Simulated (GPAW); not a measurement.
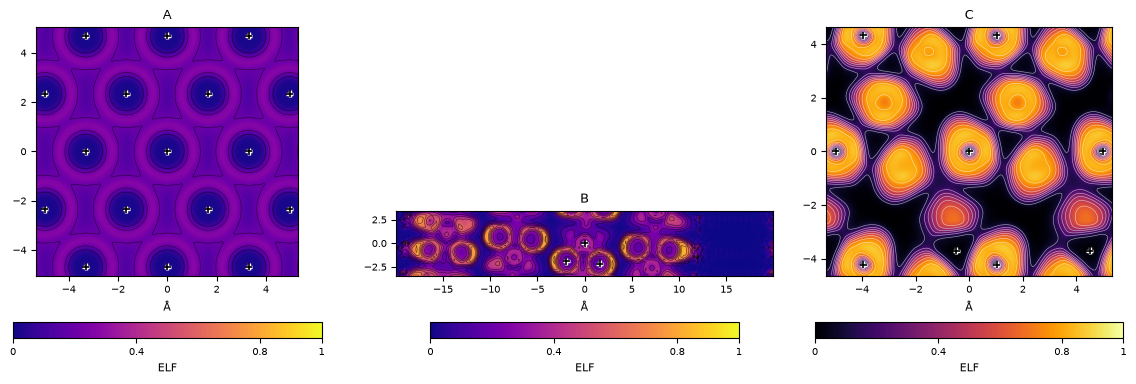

The electron localisation function of 3 systems, each on a plane through atoms (crosses mark nuclei in the plane).

Theory: Kohn-Sham DFT of a periodic cell, PBE, GPAW PAW data sets (gpaw-data 1.2.1) in GPAW.

System 1: Te2Mo, the (111) plane of the conventional cell. Space group P-3m1; a structure from a database of computed crystals, not necessarily the ambient phase.

```yaml
crystal:
  lattice:
    - [3.56138, 0.00000, 0.00000]
    - [-1.78069, 3.08425, 0.00000]
    - [0.00000, 0.00000, 38.99027]
  atoms:
    - { symbol: Te, position: [0.33333, 0.66667, 0.32822] }
    - { symbol: Te, position: [0.33333, 0.66667, 0.95182] }
    - { symbol: Te, position: [0.66667, 0.33333, 0.14008] }
    - { symbol: Te, position: [0.66667, 0.33333, 0.76363] }
    - { symbol: Te, position: [0.66667, 0.33333, 0.04818] }
    - { symbol: Te, position: [0.66667, 0.33333, 0.67178] }
    - { symbol: Te, position: [0.33333, 0.66667, 0.23637] }
    - { symbol: Te, position: [0.33333, 0.66667, 0.85992] }
    - { symbol: Mo, position: [0.66667, 0.33333, 0.28234] }
    - { symbol: Mo, position: [0.66667, 0.33333, 0.90586] }
    - { symbol: Mo, position: [0.33333, 0.66667, 0.09414] }
    - { symbol: Mo, position: [0.33333, 0.66667, 0.71766] }
```

System 2: SiO2, the (101) plane of the conventional cell. Space group P4₁2₁2; not relaxed (largest force 0.6 eV/Å); computed pressure about 9 GPa in this cell.

System 3: Au, the (011̄) plane of the conventional cell. Space group Im-3m; a structure from a database of computed crystals, not necessarily the ambient phase.

```xyz
2
Lattice="3.3145 0.0000 0.0000 0.0000 3.3145 0.0000 0.0000 0.0000 3.3145" Properties=species:S:1:pos:R:3 pbc="T T T"
Au    0.0000    0.0000    0.0000
Au    1.6573    1.6573    1.6573
```

Q: Match each panel to its system.

A: Panel A is system 3, Au: the plane holds Au. Au–Au (2.87 Å): the ELF is about 0.20 at the midpoint: no shared electron pair shows on this line. Panel B is system 1, Te2Mo: the plane holds Te and Mo. Te–Mo (2.73 Å): the ELF is about 0.55 at the midpoint. Panel C is system 2, SiO2: the plane holds Si and O. Si–O (1.61 Å): the ELF peaks at about 0.85 between the atoms (a polar covalent bond).

Timing: 3 timed runs behind this took 18 s to 4.9 min of wall time each, on one thread of Arm Neoverse N1 or Arm Neoverse V2. The hosts were shared, so the times are rough.
